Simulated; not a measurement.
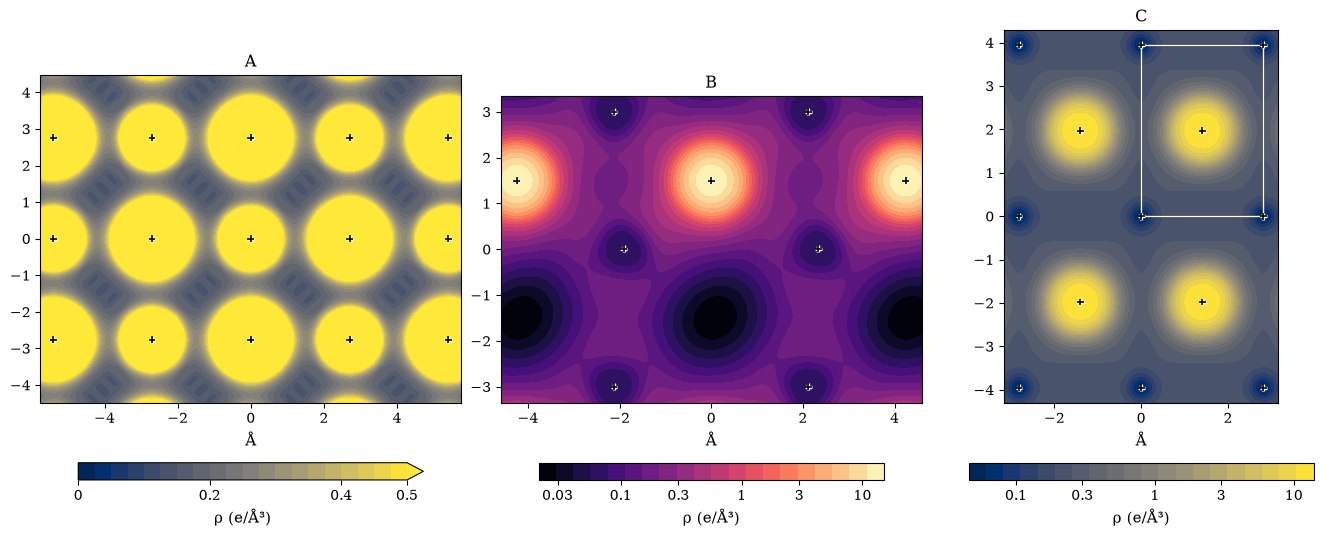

The valence charge density (pseudo) of 3 systems, each on a plane through atoms (crosses mark nuclei in the plane).

These are results of DFT PBE, scalar-relativistic, plane waves, PAW, not measurements.

System 1: ZnPt$_{3}$, the (101) plane of the conventional cell. Space group R-3m; changed on purpose from its base cell (strained and moved within a subgroup); computed pressure about 13 GPa in this cell.

```yaml
crystal:
  lattice:
    - [3.82137, 3.82137, 0.00000]
    - [-3.82137, 0.00000, -3.82137]
    - [-3.93816, 3.93816, 3.93816]
  atoms:
    - { symbol: Zn, position: [0.33333, 0.66667, 0.66667] }
    - { symbol: Zn, position: [0.00000, 0.00000, 0.00000] }
    - { symbol: Zn, position: [0.66667, 0.33333, 0.33333] }
    - { symbol: Pt, position: [0.16667, 0.83333, 0.33333] }
    - { symbol: Pt, position: [0.50000, 0.50000, 0.00000] }
    - { symbol: Pt, position: [0.83333, 0.16667, 0.66667] }
    - { symbol: Pt, position: [0.00000, 0.50000, 0.00000] }
    - { symbol: Pt, position: [0.66667, 0.83333, 0.33333] }
    - { symbol: Pt, position: [0.33333, 0.16667, 0.66667] }
    - { symbol: Pt, position: [0.16667, 0.33333, 0.33333] }
    - { symbol: Pt, position: [0.83333, 0.66667, 0.66667] }
    - { symbol: Pt, position: [0.50000, 0.00000, 0.00000] }
```

System 2: BePd, the (011) plane of the conventional cell. Space group P4/mmm; changed on purpose from its base cell (strain +0.000 along x and y, -0.015 along z, atoms carried along); computed pressure about 6 GPa in this cell.

```
Be Pd
1.0
     2.81300    0.00000    0.00000
     0.00000    2.81300    0.00000
     0.00000    0.00000    2.77081
Be Pd
1 1
Direct
  0.00000 0.00000 0.00000
  0.50000 0.50000 0.50000
```

System 3: Al$_{2}$Au, the (101̄) plane of the conventional cell. Space group P1; changed on purpose from its base cell (one atom moved); not relaxed (largest force 1.4 eV/Å); computed pressure about 5 GPa in this cell; computed without spin polarisation.

```cif
data_structure
_symmetry_space_group_name_H-M 'P 1'
_symmetry_Int_Tables_number 1
_cell_length_a 4.2426
_cell_length_b 4.2426
_cell_length_c 4.2426
_cell_angle_alpha 60.000
_cell_angle_beta 60.000
_cell_angle_gamma 60.000
_cell_volume 54.00
loop_
_atom_site_label
_atom_site_type_symbol
_atom_site_fract_x
_atom_site_fract_y
_atom_site_fract_z
_atom_site_occupancy
Al1 Al 0.25000 0.25000 0.25000 1
Al2 Al 0.76792 0.79828 0.73667 1
Au1 Au 0.00000 0.00000 0.00000 1
```

Question: Match each panel to its system.

Answer: Panel A is system 1, ZnPt$_{3}$: the plane holds Zn and Pt. Zn–Pt (2.70 Å): the density is about 0.32 e/Å³ at the midpoint, with its minimum of 0.29 e/Å³ about 1.2 Å from Zn. Panel B is system 3, Al$_{2}$Au: the plane holds Al and Au. Al–Au (2.42 Å): ρ at the midpoint is about 0.55 e/Å³. Panel C is system 2, BePd: the plane holds Be and Pd. Be–Pd (2.42 Å): ρ is about 0.37 e/Å³ halfway.

Timing: 3 timed runs behind this (PBE single point; inputs of 2 to 4 atoms) needed 4.5 to 26 s of wall time each, on one thread (processor not recorded). Launch command of the longest: `dft run input.yaml --threads 1 --pin off --max-ram 1331MiB --backend cpu --events-out ev --progress --plain --runs-dir out`. The program was a development build.
